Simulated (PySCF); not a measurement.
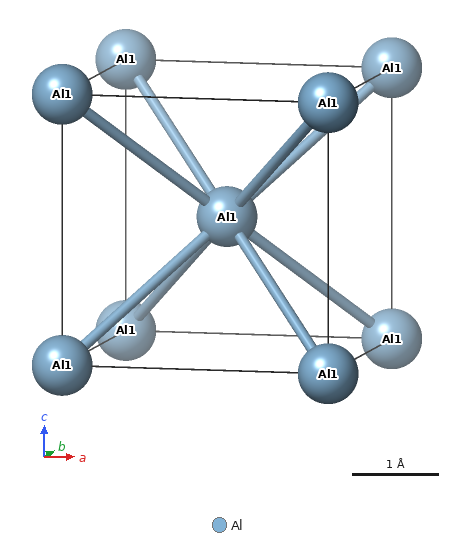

Fig. 1: The structure as given in the input (ball-and-stick view of the cell 2 times as large as that of the calculation, set on its symmetry axes, seen slightly off an axis; atoms are numbered from 1 in the order of the input). An atom can appear more than once, as a periodic image. Near neighbours in the periodic cell (some may lie outside the picture): Al has 8 Al at 2.76 Å.

# Band-structure run, with input and output: Al

- system: Al (1 atom in the cell)
- method: Kohn-Sham DFT of a periodic cell in Gaussian orbitals, SCAN, DZVP-MOLOPT-SR/GTH-PBE, no spin polarisation (PySCF 2.14.0)

The structure derives from a Materials Project entry. It belongs to a series of runs on one base structure; here: functional = SCAN.

### The input
```python
import json
import numpy as np
from pyscf.pbc import gto, scf, dft, df
from pyscf.pbc.tools import pyscf_ase
import spglib
from ase import Atoms
from ase.io import read

conv = read('Al.cif')
a, x, z = spglib.find_primitive((conv.cell[:], conv.get_scaled_positions(), conv.numbers), symprec=1e-4)
atoms = Atoms(z, cell=a, scaled_positions=x, pbc=True)
cell = pyscf_ase.cell_from_ase(atoms)
cell.basis = 'DZVP-MOLOPT-SR-GTH-q3'
cell.pseudo = 'GTH-PBE-q3'
cell.ke_cutoff = 50  # hartree
cell.exp_to_discard = 0.02
cell.precision = 1e-08
cell.max_memory = 5880  # MB
cell.verbose = 4
cell.build()

res = {}
kpts = cell.make_kpts([8, 8, 8])
mf = dft.KRKS(cell, kpts, xc='scan')
mf = mf.multigrid_numint()
mf = mf.smearing(sigma=0.00183747, method='fermi')  # hartree
mf.conv_tol = 1e-07
mf.max_cycle = 60

atoms.calc = pyscf_ase.PySCF(method=mf)
print('ASE energy = %.8f eV' % atoms.get_potential_energy())
mf = atoms.calc.method_scan
res.update(converged=bool(mf.converged), e_tot=mf.e_tot, nelec=cell.nelectron, nao=cell.nao, mesh=list(map(int, cell.mesh)), a=cell.lattice_vectors().tolist(), coords=cell.atom_coords().tolist(),
           mo_energy=[np.real(x).tolist() for x in mf.mo_energy], mo_occ=[np.real(x).tolist() for x in mf.mo_occ])
res.update(e_free=mf.e_free, e_zero=mf.e_zero)
res.update(kpts=cell.get_scaled_kpts(kpts).tolist())
res['parts'] = {k: float(np.real(v)) for k, v in mf.scf_summary.items() if np.isscalar(v)}
json.dump(res, open('results.json', 'w'))
if not mf.converged:
    raise SystemExit('SCF not converged')

print('levels (eV)')
for i, kp in enumerate(res['kpts'][:40]):
    print('k %7.4f %7.4f %7.4f  ' % tuple(kp), ' '.join('%.3f' % (x * 27.211386) for x in res['mo_energy'][i][:7]))

# Mulliken populations
dm, s = np.asarray(mf.make_rdm1()), np.asarray(mf.get_ovlp())
sites = cell.aoslice_by_atom()[:, 2:]
tot = np.einsum('kij,kji->i', dm, s).real / len(kpts)
res['mulliken'] = [cell.atom_charge(i) - tot[a0:a1].sum() for i, (a0, a1) in enumerate(sites)]
print('Mulliken charges', np.round(res['mulliken'], 5))

path = pyscf_ase.bandpath(cell, npoints=40)
scaled = path.kpts
e_kn = mf.get_bands(cell.get_abs_kpts(scaled))[0]
res.update(band_k=np.asarray(scaled).tolist(), bands=np.asarray(e_kn).real.tolist())
for kp, e in zip(scaled, np.asarray(e_kn).real):
    print('k %7.4f %7.4f %7.4f  ' % tuple(kp), ' '.join('%8.3f' % (x * 27.211386) for x in e[:8]))
res['done'] = True
json.dump(res, open('results.json', 'w'))
```

### File Al.cif
```
data_Al
_cell_length_a 3.18243738
_cell_length_b 3.18243738
_cell_length_c 3.18243738
_cell_angle_alpha 90.00000000
_cell_angle_beta 90.00000000
_cell_angle_gamma 90.00000000
_space_group_name_H-M_alt 'Im-3m'
_space_group_name_Hall '-I 4 2 3'
_space_group_IT_number 229
loop_
_space_group_symop_operation_xyz
'x,y,z'
'-x,-y,-z'
'-y,x,z'
'y,-x,-z'
'-x,-y,z'
'x,y,-z'
'y,-x,z'
'-y,x,-z'
'x,-y,-z'
'-x,y,z'
'-y,-x,-z'
'y,x,z'
'-x,y,-z'
'x,-y,z'
'y,x,-z'
'-y,-x,z'
'z,x,y'
'-z,-x,-y'
'z,-y,x'
'-z,y,-x'
'z,-x,-y'
'-z,x,y'
'z,y,-x'
'-z,-y,x'
'-z,x,-y'
'z,-x,y'
'-z,-y,-x'
'z,y,x'
'-z,-x,y'
'z,x,-y'
'-z,y,x'
'z,-y,-x'
'y,z,x'
'-y,-z,-x'
'x,z,-y'
'-x,-z,y'
'-y,z,-x'
'y,-z,x'
'-x,z,y'
'x,-z,-y'
'-y,-z,x'
'y,z,-x'
'-x,-z,-y'
'x,z,y'
'y,-z,-x'
'-y,z,x'
'x,-z,y'
'-x,z,-y'
'x+1/2,y+1/2,z+1/2'
'-x+1/2,-y+1/2,-z+1/2'
'-y+1/2,x+1/2,z+1/2'
'y+1/2,-x+1/2,-z+1/2'
'-x+1/2,-y+1/2,z+1/2'
'x+1/2,y+1/2,-z+1/2'
'y+1/2,-x+1/2,z+1/2'
'-y+1/2,x+1/2,-z+1/2'
'x+1/2,-y+1/2,-z+1/2'
'-x+1/2,y+1/2,z+1/2'
'-y+1/2,-x+1/2,-z+1/2'
'y+1/2,x+1/2,z+1/2'
'-x+1/2,y+1/2,-z+1/2'
'x+1/2,-y+1/2,z+1/2'
'y+1/2,x+1/2,-z+1/2'
'-y+1/2,-x+1/2,z+1/2'
'z+1/2,x+1/2,y+1/2'
'-z+1/2,-x+1/2,-y+1/2'
'z+1/2,-y+1/2,x+1/2'
'-z+1/2,y+1/2,-x+1/2'
'z+1/2,-x+1/2,-y+1/2'
'-z+1/2,x+1/2,y+1/2'
'z+1/2,y+1/2,-x+1/2'
'-z+1/2,-y+1/2,x+1/2'
'-z+1/2,x+1/2,-y+1/2'
'z+1/2,-x+1/2,y+1/2'
'-z+1/2,-y+1/2,-x+1/2'
'z+1/2,y+1/2,x+1/2'
'-z+1/2,-x+1/2,y+1/2'
'z+1/2,x+1/2,-y+1/2'
'-z+1/2,y+1/2,x+1/2'
'z+1/2,-y+1/2,-x+1/2'
'y+1/2,z+1/2,x+1/2'
'-y+1/2,-z+1/2,-x+1/2'
'x+1/2,z+1/2,-y+1/2'
'-x+1/2,-z+1/2,y+1/2'
'-y+1/2,z+1/2,-x+1/2'
'y+1/2,-z+1/2,x+1/2'
'-x+1/2,z+1/2,y+1/2'
'x+1/2,-z+1/2,-y+1/2'
'-y+1/2,-z+1/2,x+1/2'
'y+1/2,z+1/2,-x+1/2'
'-x+1/2,-z+1/2,-y+1/2'
'x+1/2,z+1/2,y+1/2'
'y+1/2,-z+1/2,-x+1/2'
'-y+1/2,z+1/2,x+1/2'
'x+1/2,-z+1/2,y+1/2'
'-x+1/2,z+1/2,-y+1/2'
loop_
_atom_site_label
_atom_site_type_symbol
_atom_site_symmetry_multiplicity
_atom_site_Wyckoff_symbol
_atom_site_fract_x
_atom_site_fract_y
_atom_site_fract_z
_atom_site_occupancy
Al1 Al 2 a 0.0000000000 0.0000000000 0.0000000000 1
```

Launch command:
```bash
OMP_NUM_THREADS=4 python -u run.py > log
```

### Log
```
UserWarning: Electron number 3 and spin 0 are not consistent in cell

  warnings.warn('Electron number %d and spin %d are not consistent '
Discarded 0 diffused primitive functions, 0 contracted functions

PySCF version 2.14.0

[INPUT] verbose = 4
[INPUT] num. atoms = 1
[INPUT] num. electrons = 3
[INPUT] charge = 0
[INPUT] spin (= nelec alpha-beta = 2S) = 0
[INPUT] symmetry False subgroup None
[INPUT] Mole.unit = angstrom
[INPUT] Symbol           X                Y                Z      unit          X                Y                Z       unit  Magmom
[INPUT]  1 Al     0.000000000000   0.000000000000   0.000000000000 AA    0.000000000000   0.000000000000   0.000000000000 Bohr   0.0

nuclear repulsion = -2.72310066007957
number of shells = 3
number of NR pGTOs = 36
number of NR cGTOs = 13
basis = DZVP-MOLOPT-SR-GTH-q3
ecp = {}
lattice vectors  a1 [-3.006967528, 3.006967528, 3.006967528]
                 a2 [3.006967528, -3.006967528, 3.006967528]
                 a3 [3.006967528, 3.006967528, -3.006967528]
dimension = 3
low_dim_ft_type = None
Cell volume = 108.754
exp_to_discard = 0.02
rcut = 27.229878652853927 (nimgs = [7 7 7])
precision = 1e-08
pseudo = GTH-PBE-q3
ke_cutoff = 50
    = [19 19 19] mesh (6859 PWs)
Create scanner for <class 'pyscf.pbc.scf.smearing.SmearingKRKS'>
Set new lattice vectors
[[-1.59121869  1.59121869  1.59121869]
 [ 1.59121869 -1.59121869  1.59121869]
 [ 1.59121869  1.59121869 -1.59121869]]
New geometry
   1 Al     0.000000000000   0.000000000000   0.000000000000 AA    0.000000000000   0.000000000000   0.000000000000 Bohr
Discarded 0 diffused primitive functions, 0 contracted functions

******** <class 'pyscf.scf.hf.SmearingKRKS_Scanner'> ********
method = SmearingKRKS_Scanner
initial guess = minao
damping factor = 0
level_shift factor = 0
DIIS = <class 'pyscf.scf.diis.CDIIS'>
diis_start_cycle = 1
diis_space = 8
diis_damp = 0
SCF conv_tol = 1e-07
SCF conv_tol_grad = None
SCF max_cycles = 60
direct_scf = True
direct_scf_tol = 1e-13

******** PBC SCF flags ********
N kpts = 512
Exchange divergence treatment (exxdiv) = ewald
    madelung (= occupied orbital energy shift) = 0.07564168500221069
    Total energy shift due to Ewald probe charge = -1/2 * Nelec*madelung = -0.113462527503
Smearing method = fermi
DF object = <pyscf.pbc.df.fft.FFTDF object>
XC functionals = scan
small_rho_cutoff = 0
Uniform grid, mesh = [19 19 19]
Set gradient conv threshold to 0.000316228
nelec by numeric integration = 3.0000000000000004
init E= -2.08619960710812
    sigma = 0.00183747  Optimized mu = 0.311127747545  entropy = 0.14124230718
nelec by numeric integration = 3.0000000000000204
    Total E(T) = -2.06147451017829  Free energy = -2.06173403868047  E0 = -2.06160427442938
cycle= 1 E= -2.06147451017829  delta_E= 0.0247  |g|= 0.459  |ddm|= 42.8
    sigma = 0.00183747  Optimized mu = 0.309620429859  entropy = 0.158322837907
nelec by numeric integration = 3.000000000000022
    Total E(T) = -2.06154916012308  Free energy = -2.06184007358805  E0 = -2.06169461685556
cycle= 2 E= -2.06154916012308  delta_E= -7.46e-05  |g|= 0.049  |ddm|= 2.38
    sigma = 0.00183747  Optimized mu = 0.309517276922  entropy = 0.156880813662
nelec by numeric integration = 3.0000000000000195
    Total E(T) = -2.06155358157077  Free energy = -2.06184184535945  E0 = -2.06169771346511
cycle= 3 E= -2.06155358157077  delta_E= -4.42e-06  |g|= 0.0115  |ddm|= 0.441
    sigma = 0.00183747  Optimized mu = 0.309546446602  entropy = 0.15759765611
nelec by numeric integration = 3.0000000000000187
    Total E(T) = -2.06155239186076  Free energy = -2.06184197282593  E0 = -2.06169718234335
cycle= 4 E= -2.06155239186076  delta_E= 1.19e-06  |g|= 0.000482  |ddm|= 0.121
    sigma = 0.00183747  Optimized mu = 0.309545533922  entropy = 0.157579921862
nelec by numeric integration = 3.0000000000000204
    Total E(T) = -2.06155242465955  Free energy = -2.06184197303857  E0 = -2.06169719884906
cycle= 5 E= -2.06155242465955  delta_E= -3.28e-08  |g|= 7.37e-06  |ddm|= 0.00405
    sigma = 0.00183747  Optimized mu = 0.309545537934  entropy = 0.157580234761
```

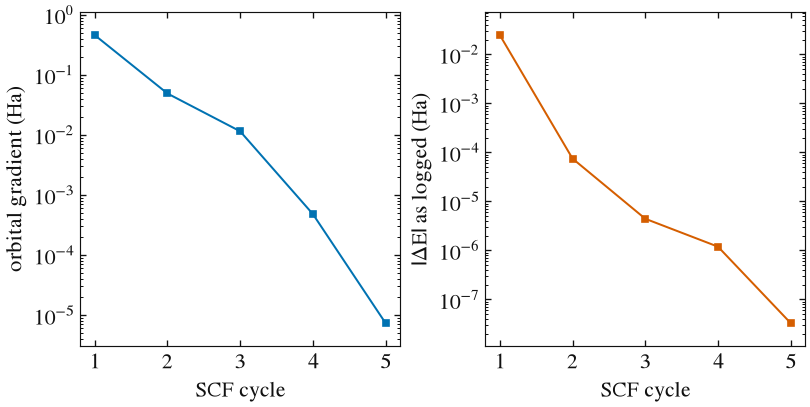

Fig. 2: Convergence of the self-consistent field: orbital gradient and size of the energy change against the SCF cycle. The residual falls at every step.

```
nelec by numeric integration = 3.0000000000000195
    Total E(T) = -2.06155242408464  Free energy = -2.06184197303861  E0 = -2.06169719856163
Extra cycle  E= -2.06155242408464  delta_E= 5.75e-10  |g|= 6.11e-07  |ddm|= 5.78e-05
converged SCF energy = -2.06155242408464
ASE energy = -56.09769881 eV
levels (eV)
k  0.0000  0.0000  0.0000   -3.388 22.300 22.300 22.300 24.178 24.178 24.178
k  0.0000  0.0000  0.1250   -2.928 18.598 20.353 21.327 23.193 25.588 26.177
k  0.0000  0.0000  0.2500   -1.540 12.887 18.527 19.371 21.240 23.604 28.380
k  0.0000 -0.0000  0.3750   0.760 8.009 17.442 17.826 19.807 22.326 30.166
k  0.0000  0.0000  0.5000   3.682 4.237 17.083 17.276 19.324 21.848 31.332
k  0.0000  0.0000  0.6250   0.760 8.009 17.442 17.826 19.807 22.326 30.166
k  0.0000 -0.0000  0.7500   -1.540 12.887 18.527 19.371 21.240 23.604 28.380
k  0.0000  0.0000  0.8750   -2.928 18.598 20.353 21.327 23.193 25.588 26.177
k  0.0000  0.1250  0.0000   -2.928 18.598 20.353 21.327 23.193 25.588 26.177
k  0.0000  0.1250  0.1250   -2.006 15.815 16.110 19.417 23.754 24.495 27.380
k  0.0000  0.1250  0.2500   -0.160 10.647 14.169 17.751 22.679 24.608 28.303
k  0.0000  0.1250  0.3750   2.574 6.229 13.264 16.876 21.773 24.686 29.617
k -0.0000  0.1250  0.5000   2.574 6.229 13.264 16.876 21.773 24.686 29.617
k  0.0000  0.1250  0.6250   -0.160 10.647 14.169 17.751 22.679 24.608 28.303
k  0.0000  0.1250  0.7500   -2.006 15.815 16.110 19.417 23.754 24.495 27.380
k  0.0000  0.1250  0.8750   -2.928 18.598 20.353 21.327 23.193 25.588 26.177
k  0.0000  0.2500  0.0000   -1.540 12.887 18.527 19.371 21.240 23.604 28.380
k  0.0000  0.2500  0.1250   -0.160 10.647 14.169 17.751 22.679 24.608 28.303
k  0.0000  0.2500  0.2500   2.125 8.976 9.730 16.495 24.575 24.676 29.576
k  0.0000  0.2500  0.3750   4.998 5.585 8.976 16.058 24.338 26.545 27.932
k  0.0000  0.2500  0.5000   2.125 8.976 9.730 16.495 24.575 24.676 29.576
k  0.0000  0.2500  0.6250   -0.160 10.647 14.169 17.751 22.679 24.608 28.303
k  0.0000  0.2500  0.7500   -1.540 12.887 18.527 19.371 21.240 23.604 28.380
k  0.0000  0.2500  0.8750   -2.006 15.815 16.110 19.417 23.754 24.495 27.380
k  0.0000  0.3750 -0.0000   0.760 8.009 17.442 17.826 19.807 22.326 30.166
k  0.0000  0.3750  0.1250   2.574 6.229 13.264 16.876 21.773 24.686 29.617
k  0.0000  0.3750  0.2500   4.998 5.585 8.976 16.058 24.338 26.545 27.932
k  0.0000  0.3750  0.3750   4.998 5.585 8.976 16.058 24.338 26.545 27.932
k  0.0000  0.3750  0.5000   2.574 6.229 13.264 16.876 21.773 24.686 29.617
k  0.0000  0.3750  0.6250   0.760 8.009 17.442 17.826 19.807 22.326 30.166
k  0.0000  0.3750  0.7500   -0.160 10.647 14.169 17.751 22.679 24.608 28.303
k  0.0000  0.3750  0.8750   -0.160 10.647 14.169 17.751 22.679 24.608 28.303
k  0.0000  0.5000  0.0000   3.682 4.237 17.083 17.276 19.324 21.848 31.332
k  0.0000  0.5000  0.1250   2.574 6.229 13.264 16.876 21.773 24.686 29.617
k  0.0000  0.5000  0.2500   2.125 8.976 9.730 16.495 24.575 24.676 29.576
k  0.0000  0.5000  0.3750   2.574 6.229 13.264 16.876 21.773 24.686 29.617
k  0.0000  0.5000  0.5000   3.682 4.237 17.083 17.276 19.324 21.848 31.332
k  0.0000  0.5000  0.6250   2.574 6.229 13.264 16.876 21.773 24.686 29.617
k  0.0000  0.5000  0.7500   2.125 8.976 9.730 16.495 24.575 24.676 29.576
k -0.0000  0.5000  0.8750   2.574 6.229 13.264 16.876 21.773 24.686 29.617
Mulliken charges [-0.]
nelec by numeric integration = 3.0000000000000195
k  0.0000  0.0000  0.0000     -3.388   22.300   22.300   22.300   24.178   24.178   24.178   27.340
k  0.0625 -0.0625  0.0625     -3.158   20.497   20.497   22.574   23.156   25.631   25.631   26.023
k  0.1250 -0.1250  0.1250     -2.464   17.941   17.941   21.040   22.921   23.404   27.222   27.222
k  0.1875 -0.1875  0.1875     -1.306   15.575   15.575   18.847   19.494   24.815   28.414   28.414
k  0.2500 -0.2500  0.2500      0.308   13.631   13.631   16.574   16.944   26.829   27.905   29.603
k  0.3125 -0.3125  0.3125      2.363   12.144   12.144   14.379   15.414   24.173   29.406   31.087
k  0.3750 -0.3750  0.3750      4.835   11.096   11.096   12.883   14.286   20.086   32.289   32.901
k  0.4375 -0.4375  0.4375      7.674   10.472   10.472   12.018   13.447   16.025   34.775   34.798
k  0.5000 -0.5000  0.5000     10.265   10.265   10.265   11.735   11.735   14.262   35.797   35.797
k  0.4000 -0.4000  0.5000      8.195    8.689   10.530   12.728   14.651   15.785   33.264   34.710
k  0.3000 -0.3000  0.5000      6.217    6.834   11.330   13.779   18.841   19.082   28.676   33.159
k  0.2000 -0.2000  0.5000      4.806    5.415   12.676   15.273   22.272   23.554   24.229   31.291
k  0.1000 -0.1000  0.5000      3.963    4.535   14.599   17.403   20.399   23.405   28.416   30.461
k  0.0000  0.0000  0.5000      3.682    4.237   17.083   17.276   19.324   21.848   31.332   32.253
k  0.0000  0.0000  0.4000      1.325    7.137   17.312   17.629   19.633   22.157   30.493   31.331
k  0.0000  0.0000  0.3000     -0.727   10.829   18.004   18.654   20.561   23.013   29.224   29.399
k  0.0000  0.0000  0.2000     -2.206   15.099   19.169   20.166   22.020   24.314   27.411   28.228
k  0.0000  0.0000  0.1000     -3.094   19.684   20.801   21.653   23.525   25.496   26.262   26.337
k  0.0000  0.0000  0.0000     -3.388   22.300   22.300   22.300   24.178   24.178   24.178   27.340
k  0.0312  0.0312  0.0312     -3.216   20.850   21.311   21.311   24.535   24.535   25.676   27.105
k  0.0625  0.0625  0.0625     -2.700   18.718   18.851   18.851   25.242   25.242   26.706   26.706
k  0.0938  0.0938  0.0938     -1.836   15.972   15.972   16.516   26.198   26.198   26.815   26.815
k  0.1250  0.1250  0.1250     -0.624   13.459   13.459   14.418   27.169   27.169   27.799   27.799
k  0.1562  0.1562  0.1562      0.927   11.365   11.365   12.532   28.232   28.232   29.333   29.333
k  0.1875  0.1875  0.1875      2.803    9.636    9.636   10.907   29.566   29.566   30.911   30.911
k  0.2188  0.2188  0.2188      4.972    8.250    8.250    9.587   31.057   31.057   32.166   32.166
k  0.2500  0.2500  0.2500      7.200    7.200    7.200    8.817   31.956   31.956   33.151   33.151
k  0.2812  0.1562  0.2812      6.484    6.484    7.486   10.609   30.475   31.031   31.031   34.300
k  0.3125  0.0625  0.3125      6.098    6.098    7.158   13.652   27.569   28.651   28.651   34.999
k  0.3438 -0.0312  0.3438      6.044    6.044    7.108   17.115   24.861   25.474   25.474   35.271
k  0.3750 -0.1250  0.3750      6.321    6.321    7.383   20.300   22.096   22.096   23.332   35.352
k  0.4062 -0.2188  0.4062      6.929    6.929    7.967   18.855   18.855   19.091   26.458   35.393
k  0.4375 -0.3125  0.4375      7.869    7.869    8.801   15.901   15.901   16.898   30.339   35.477
k  0.4688 -0.4062  0.4688      9.128    9.128    9.742   13.337   13.337   15.079   33.952   35.654
k  0.5000 -0.5000  0.5000     10.265   10.265   10.265   11.735   11.735   14.262   35.797   35.797
k  0.2500  0.2500  0.2500      7.200    7.200    7.200    8.817   31.956   31.956   33.151   33.151
k  0.1875  0.1875  0.3125      5.657    6.235    9.190   10.192   30.045   30.501   31.863   33.145
k  0.1250  0.1250  0.3750      4.559    5.150   11.623   12.501   26.727   27.101   31.641   32.724
k  0.0625  0.0625  0.4375      3.901    4.466   14.498   15.177   22.926   23.566   31.422   32.336
k  0.0000  0.0000  0.5000      3.682    4.237   17.083   17.276   19.324   21.848   31.332   32.253
```

### Results in brief

| quantity | value |
| --- | --- |
| outcome | converged |
| space group (tolerance 0.01 Å) | Im-3m (229) |
| electrons treated | 3 |
| free energy | −56.1056 eV |
| total energy | −56.0977 eV |
| Fermi energy | 8.423 eV |
| gap on the k-point mesh | none (metallic) |
| hardware | 4 threads of Intel Xeon @ 2.50GHz (Skylake/Cascade Lake), 189 GiB of memory available, shared host |
| wall time | 4.6 min (CPU time 17 min) |
| peak memory | 5.4 GiB |
